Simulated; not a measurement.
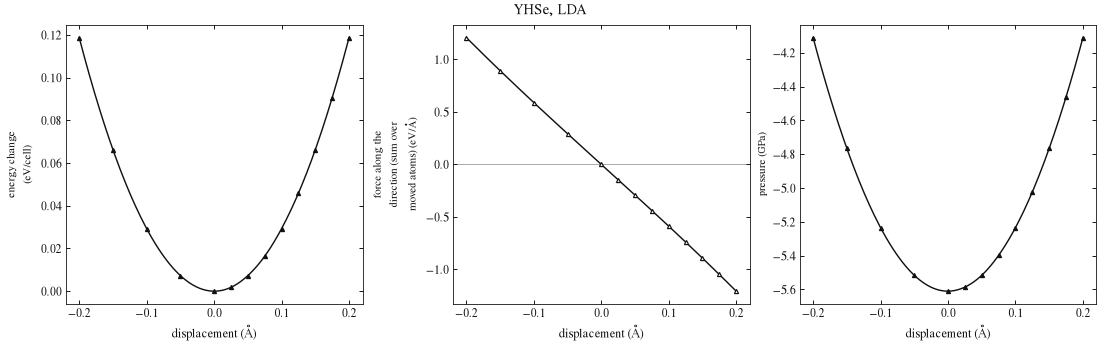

How it was computed, with an electronic-structure code: all atoms of one element of a crystal moved along a line, all else fixed, by plane-wave density functional theory with PAW datasets, free energies less that of the undisturbed cell, pressure positive in compression; scalar-relativistic. Level: LDA, no spin polarisation.

- wave cutoff: 420 eV
- k mesh: 9×9×8
- occupations: Gaussian
- smearing width: 0.05 eV
- k shift: (0, 0, 0) (mesh steps)
- start: as given
- moved element: Se
- direction: (0, 0, 1) (Cartesian unit vector)

Starting cell:
```yaml
crystal:
  lattice:
    - [3.84093, 0.00000, 0.00000]
    - [-1.92047, 3.32634, 0.00000]
    - [0.00000, 0.00000, 3.91555]
  atoms:
    - { symbol: Y, position: [0.00000, 0.00000, 0.00000] }
    - { symbol: H, position: [0.33333, 0.66667, 0.00000] }
    - { symbol: Se, position: [0.66667, 0.33333, 0.50000] }
```

Figure. Energy change, force along the direction (sum over moved atoms) and pressure against displacement for YHSe, space group P-6m2 (No. 187).

The points at displacement −0.15, −0.05, 0.1 and 0.2 follow from computed ones by symmetry.

The energy rises on both sides of the starting structure, which is therefore a minimum along this path. The energy change is 0.1188 eV/cell at displacement −0.200 Å and 0.1188 eV/cell at 0.200 Å; the lowest computed point is at displacement 0.000 Å (0.0000 eV/cell), in a single well. The force along the direction (sum over moved atoms) falls from 1.21 eV/Å at displacement −0.200 Å to −1.21 eV/Å at 0.200 Å, and changes sign near 0.000 Å. The pressure goes from −4.110 GPa at displacement −0.200 Å to −4.110 GPa at 0.200 Å, not monotonically, with a low of −5.610 GPa at 0.000 Å. The harmonic force constant k (E = k x²/2 near the start) is 5.83 eV/Å².

Limits of the calculation: odd k mesh can miss points on the zone edge; reference crystal is not relaxed.

Run times: 9 of the runs behind this (LDA single point; inputs of 3 atoms) needed 5.9 to 7.8 s of wall time each (median 7.5 s), on one thread (processor not recorded). The program was a development build.
